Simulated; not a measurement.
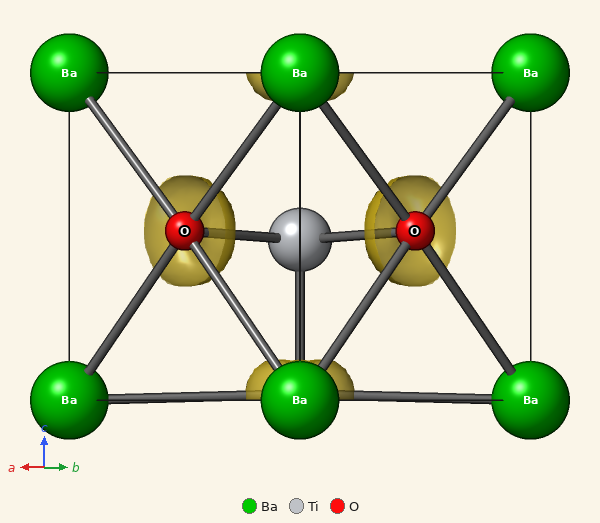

Figure 1: BaTiO₃. Density of the Kohn–Sham states from −0.6 to 0.0 eV about the valence-band maximum (the top of the valence band), scaled to one electron a cell: yellow surface at 0.08 1/Å³, in the conventional cell seen along [110].

Space group P4mm; not relaxed (largest force 0.3 eV/Å); the calculation finds a residual pressure of about 2 GPa at this fixed cell.

Level of theory: DFT PBE, scalar-relativistic, plane waves, PAW.

In a PAW calculation such maps are meaningful between the atoms, not at the nuclei.

What is the character of these states?

Projected on a minimal set of atomic orbitals (Löwdin), they are O 2p (over 95 %).
In space (atomic cells sized by Bader volumes) the density divides as O about 95 %, Ba little and Ti little.
Little of the density lies between the atoms' surroundings.

Of two timed runs behind this (inputs of 5 atoms), the shorter took 4 s of wall time and the longer 33 s, on 2 threads of Intel Xeon Platinum 8259CL (Skylake/Cascade Lake). The hosts were shared, and the program was a development build.
